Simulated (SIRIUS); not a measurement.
**Energy of Li along an even scaling of the cell**

System: Li (2 atoms in the cell).
Method: Kohn-Sham DFT of a periodic cell, PBE, dojo-sr-pbe-0.4.1-standard, no spin polarisation (SIRIUS 7.10.0).

The 7 runs differ only in the geometry, by an even scaling of the cell at fixed fractional positions. The structure derives from an entry of the Crystallography Open Database.

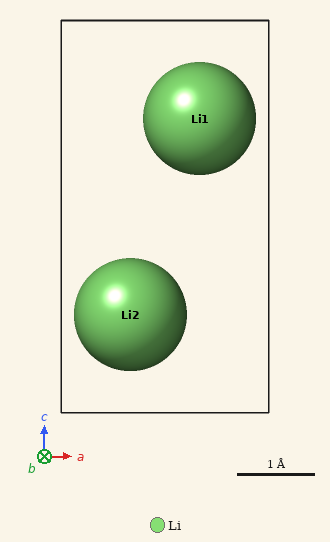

Figure 1. The structure of run 4 (spheres-only view of the cell of the calculation, along the b axis; atoms are numbered from 1 in the order of the input).

**Input of run 4**
```
{
  "control": {
    "processing_unit": "cpu",
    "verbosity": 2,
    "num_bands_to_print": 9,
    "print_forces": true,
    "print_stress": true
  },
  "parameters": {
    "electronic_structure_method": "pseudopotential",
    "xc_functionals": ["XC_GGA_X_PBE", "XC_GGA_C_PBE"],
    "gk_cutoff": 8.7,
    "pw_cutoff": 17.4,
    "ngridk": [10, 10, 5],
    "shiftk": [0, 0, 0],
    "smearing": "fermi_dirac",
    "smearing_width": 0.0018374661,
    "num_bands": 9,
    "num_mag_dims": 0,
    "num_dft_iter": 100,
    "energy_tol": 1e-08,
    "density_tol": 1e-06
  },
  "iterative_solver": {
    "type": "davidson",
    "min_tolerance": 1e-10
  },
  "mixer": {
    "type": "anderson",
    "beta": 0.7,
    "max_history": 8
  },
  "settings": {
    "tol_ne": 1e-10
  },
  "unit_cell": {
    "lattice_vectors": [
      [1.0, 0.0, 0.0],
      [-0.5, 0.866025403793, 0.0],
      [0.0, 0.0, 1.637094181935]
    ],
    "lattice_vectors_scale": 5.8789379737,
    "atom_coordinate_units": "lattice",
    "atom_types": ["Li"],
    "atom_files": {
      "Li": "Li.json"
    },
    "atoms": {
      "Li": [
        [0.6666666667, 0.3333333333, 0.75],
        [0.3333333333, 0.6666666667, 0.25]
      ]
    }
  }
}
```

Command:
```bash
upf_to_json Li.upf
OMP_NUM_THREADS=1 sirius.scf --input=sirius.json --output=out.json --task=0
```

Lattice vectors (Å) and fractional positions of run 4:
```
   3.111000    0.000000    0.000000
  -1.555500    2.694205    0.000000
   0.000000    0.000000    5.093000
Li  0.666667  0.333333  0.750000
Li  0.333333  0.666667  0.250000
```

Run 3 has the same physical settings and fractional positions; its lattice vectors (Å) are:
```
   3.090120    0.000000    0.000000
  -1.545060    2.676123    0.000000
   0.000000    0.000000    5.058818
```

**Results, with one run withheld**

| run | volume per atom (Å³) | free energy per atom, from the lowest run given (meV) | pressure (GPa) |
| --- | --- | --- | --- |
| 1 | 20.063 | 0.00 | 0.11 |
| 2 | 20.490 | 0.07 | −0.18 |
| 3 | 20.917 | ? | ? |
| 4 | 21.344 | 2.36 | −0.68 |
| 5 | 21.771 | 4.46 | −0.90 |
| 6 | 22.198 | 7.11 | −1.10 |
| 7 | 22.625 | 10.28 | −1.29 |

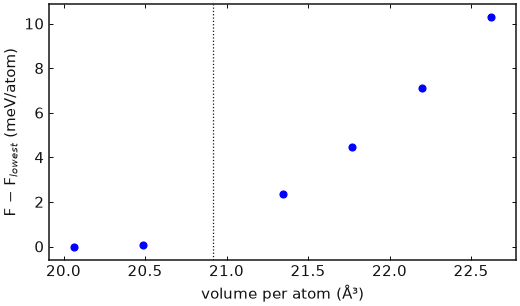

Figure 2. Free energy per atom of the runs given; the dotted line marks run 3.

Estimate the energy of run 3 from the others.

A cubic polynomial in V^(−2/3) (the Birch–Murnaghan form), fitted to the 6 runs given, misses them by under 0.01 meV per atom. With x = V^(−2/3) − 0.12980 Å⁻², it reads F = 2.532 − 1073.9 x + 1.1219e+05 x² − 2.4348e+05 x³ (meV per atom). At run 3 it gives 0.88 meV per atom, and the run itself gives 0.88. The slope of the fit gives a pressure −dF/dV of −0.43 GPa there, and the run prints −0.44 GPa. The fit has its minimum at 20.236 Å³ per atom, where V d²F/dV² gives 13.9 GPa. Cell shape and fractional positions are held, so this is the stiffness under even scaling; the relaxed bulk modulus wasn't computed.

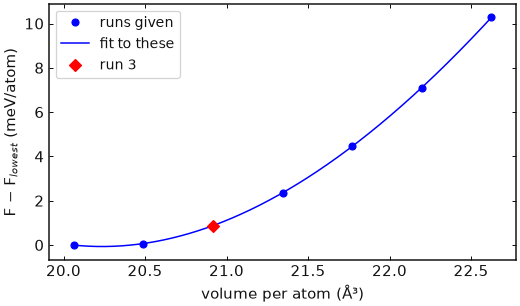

Figure 3. The fit and the withheld run.

**Some lines of the output (run 3)**
```
[...]
[find] Free energy (E-TS)             :     -14.40859771 (Ha),     -28.81719542 (Ry)
[find] Efermi                         :       0.03076998
[find] Total energy                   :     -14.40832328 (Ha),     -28.81664656 (Ry)
[find] Free energy (E-TS)             :     -14.40859809 (Ha),     -28.81719618 (Ry)
[find] Efermi                         :       0.03076037
[find] Total energy                   :     -14.40832333 (Ha),     -28.81664666 (Ry)
[find] Free energy (E-TS)             :     -14.40859814 (Ha),     -28.81719627 (Ry)
[find] Efermi                         :       0.03075290
[find] Total energy                   :     -14.40832334 (Ha),     -28.81664668 (Ry)
[find] Free energy (E-TS)             :     -14.40859814 (Ha),     -28.81719629 (Ry)
[find] Efermi                         :       0.03075310
[find] Efermi                         :       0.03075303
[find] Free energy (E-TS)             :     -14.40859815 (Ha),     -28.81719629 (Ry)
[find] Efermi                         :       0.03075302
```

Time and hardware: 6 timed runs behind this (PBE single point; inputs of 2 atoms) needed 22 to 23 s of wall time each (median 23 s), on one thread of Arm Neoverse V1. The hosts were shared, so the times are rough.
